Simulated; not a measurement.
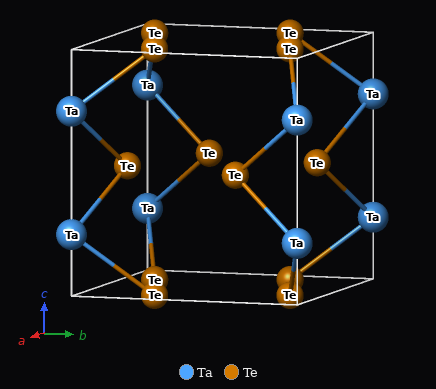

Drawn in the ball-and-stick manner and seen slightly off an axis. Atoms at the boundary of the conventional unit cell (the box) are drawn once for each face, edge or corner they touch. Cell: a = 6.64 Å, b = 6.64 Å, c = 6.92 Å, α = 90.00°, β = 90.00°, γ = 90.00°.

Origin of the cell: a structure as deposited in the Crystallography Open Database. Earlier steps of the study may have refined or changed the cell and positions. An electronic-structure calculation with the program was run on it.

> What can be read from this drawing?

Formula: TaTe4. The structure has P4/mcc (No. 124) symmetry and a primitive tetragonal lattice. One cell contains 2 Ta, 8 Te, 10 atoms in all. Each Ta is bonded to eight Te at about 2.9 Å. Around each Te lie two Ta and one Te in a trigonal pyramidal arrangement (about 2.9 Å to Ta, 3.0 Å to Te). Some metal-metal contacts may not be counted. The bonds build a three-dimensional framework.

Results below were computed with DFT PBE, scalar-relativistic, plane waves, PAW; the settings were a 420 eV plane-wave basis, k-point mesh 6×6×6, Gaussian smearing of 0.1 eV, no spin polarisation.

> Is it conducting or gapped at this level?

No gap: in this calculation bands cross the Fermi level.

> State the Bader charges by element.

Ta +1.21 e; Te -0.30 e.

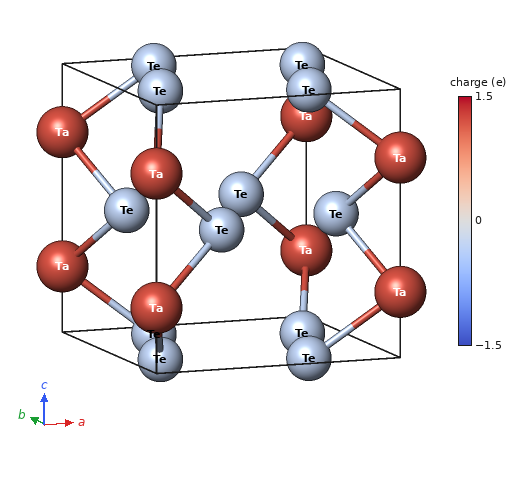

The atoms coloured by those charges. The run's cell of 10 atoms is drawn, so axes and origin can differ from the first picture.

> Has the structure come to rest?

Yes. All forces vanish to within 0.01 eV/Å. The pressure is 0.0 GPa, close to zero.

The PBE single point behind this (10 atoms in its input) took 3.1 min of wall time on 2 threads of Arm Neoverse V2, with a peak memory of 2.3 GiB. Command: `dft run input.yaml --threads 2 --pin off --max-ram 5120MiB --backend cpu --events-out ev --progress --plain --runs-dir out`. The host was shared, and the program was a development build.
